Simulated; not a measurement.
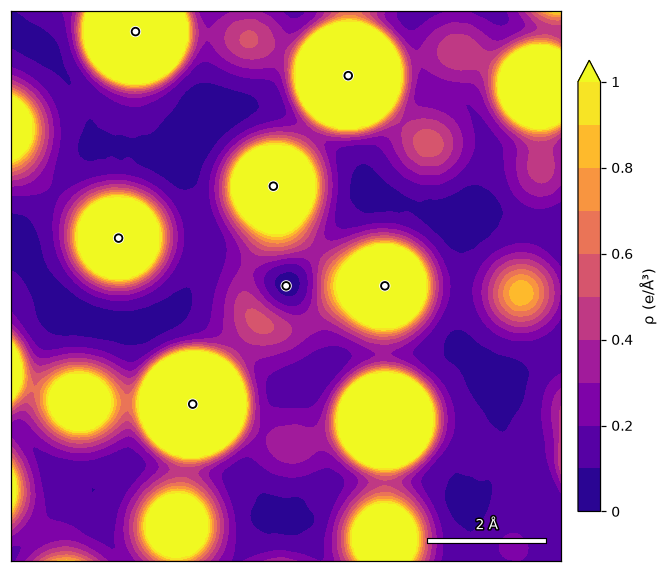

A point defect in HfO2, in a 48-site supercell (relaxed): valence pseudo-density, on a plane through the defect site (centre) and two of its neighbours; periodic copies of the defect may show near the edges. Circles mark nuclei.

Host space group P2_12_12; k mesh 2×2×2, Gaussian smearing of 0.05 eV; spin-polarised. The whole host distorts in the relaxation (its database cell isn't a minimum at this level), so more than the defect changes. The host cell comes from a database of computed structures, not from a measurement. Periodic copies of the defect are only 8.7 Å apart, so its states may overlap. The defect started at one place with small seeded moments; other sites and spin states weren't tried.

All numbers below come from DFT PBE, scalar-relativistic, plane waves, PAW.

Q: Which defect is it: interstitial Si, interstitial H or an oxygen vacancy?

A: Interstitial Si: the cell holds an extra atom off the host sites. Counted by group (filled d shells left out), the cell holds 4 valence electrons more than the perfect one, and no moment.

Run times: 2.5 min (neutral defect) and 12 s (perfect supercell), on 4 threads of Intel(R) Xeon(R) Platinum 8488C (Sapphire Rapids) (shared host).
